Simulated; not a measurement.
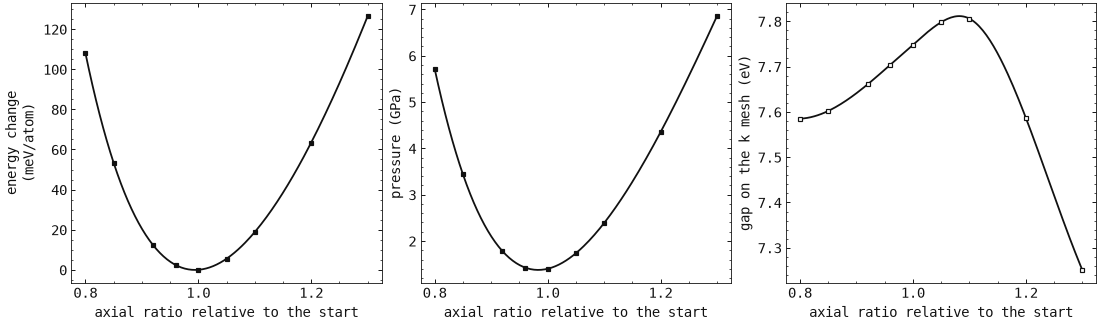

Plotted: energy change, pressure and gap on the k mesh against relative axial ratio for LiF, space group P6_3mc (No. 186).

Starting cell:
```
CELL_PARAMETERS angstrom
3.06094 0.00000 0.00000
-1.53047 2.65085 0.00000
0.00000 0.00000 4.80732
ATOMIC_POSITIONS crystal
Li 0.33333 0.66667 0.38115
Li 0.66667 0.33333 0.88115
F 0.33333 0.66667 0.99384
F 0.66667 0.33333 0.49384
```

Calculation: deformation of a crystal at fixed volume, lengths along the axis scaled against those across it, fractional coordinates fixed, by plane-wave density functional theory with PAW datasets, free energies less that of the undisturbed cell, pressure positive in compression; scalar-relativistic. Level: PBEsol, no spin polarisation.

```json
{"setting": "wave cutoff", "value": "420 eV"}
{"setting": "k mesh", "value": "9×9×6"}
{"setting": "occupations", "value": "Gaussian"}
{"setting": "smearing width", "value": "0.05 eV"}
{"setting": "k shift", "value": "(0, 0, 0) (mesh steps)"}
{"setting": "start", "value": "as given"}
{"setting": "path", "value": "axial"}
{"setting": "axis direction", "value": "(0, 0, 1) (Cartesian unit vector)"}
```

Where does the curve of the energy change have its lowest point?

Answer. The lowest computed point is at relative axial ratio 1.00 (0 meV/atom), and no other minimum shows.

How does the pressure vary with relative axial ratio?

Answer. It goes from 5.717 GPa at relative axial ratio 0.80 to 6.855 GPa at 1.30, not monotonically, with a low of 1.400 GPa at 1.00.

How does the gap on the k mesh respond?

Answer. It stays open and runs from 7.585 eV at relative axial ratio 0.80 to 7.251 eV at 1.30, with its largest value, 7.806 eV, at 1.10.

Note: odd k mesh can miss points on the zone edge; reference crystal is not relaxed; the atomic fractions, and in a volume scan the shape, are frozen while scaling, which makes layered, chain and framework solids too stiff.

Cost: 9 of the runs behind this (PBEsol single point; inputs of 4 atoms) took 2.6 to 3.2 s of wall time each (median 2.8 s), on one thread (processor not recorded). The program was a development build.
